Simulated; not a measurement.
System: Fe.

```cif
data_structure
_symmetry_space_group_name_H-M 'P 1'
_symmetry_Int_Tables_number 1
_cell_length_a 2.8470
_cell_length_b 2.8470
_cell_length_c 2.8470
_cell_angle_alpha 90.000
_cell_angle_beta 90.000
_cell_angle_gamma 90.000
_cell_volume 23.08
loop_
_atom_site_label
_atom_site_type_symbol
_atom_site_fract_x
_atom_site_fract_y
_atom_site_fract_z
_atom_site_occupancy
Fe1 Fe 0.00000 0.00000 0.00000 1
Fe2 Fe 0.50000 0.50000 0.50000 1
```

Space group Im-3m; computed pressure about 7 GPa in this cell; spin-polarised.

Theory: Kohn-Sham DFT of a periodic cell, HSEsol, built-in PAW.

Predict the valence pseudo-density, electron localisation function and spin density between the atoms.

Answer. Fe–Fe (2.47 Å): ρ is about 0.34 e/Å³ halfway; the ELF is about 0.25 at the midpoint; no localised pair shows between them.
The largest spin moments sit on Fe: +3.0 μB (×2) in one cell of 2 atoms: parallel main moments, as they must be, since the calculation's own cell holds one magnetic site. The cell of the calculation (1 atoms) carries 2.9 μB of net spin moment.

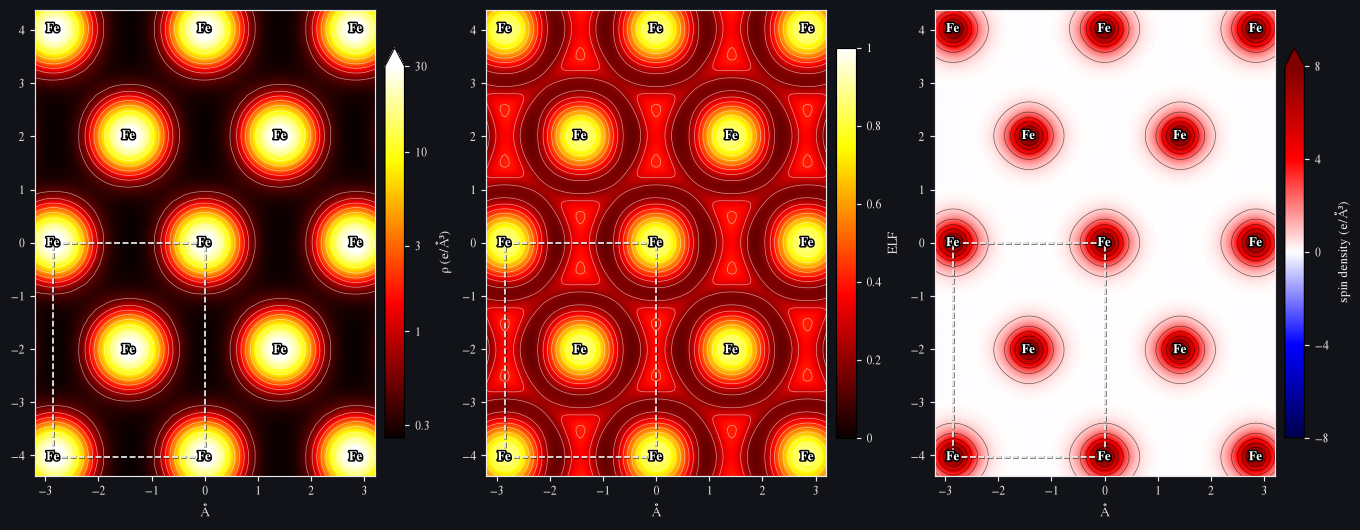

Computed valence pseudo-density, electron localisation function and spin density on the (101̄) plane of the conventional cell, in this order. 

The density is the valence pseudo-density of a PAW calculation; it isn't the true density close to the nuclei.

The HSEsol single point behind this took 16 s (wall time) on 2 threads of AMD EPYC 7B13 (Zen 3), with a peak memory of 0.64 GiB. Launch command: `dft run input.yaml --threads 2 --pin off --max-ram 5632MiB --backend cpu --events-out ev --progress --plain --runs-dir out`. The host was shared with other jobs. The program was a development build.
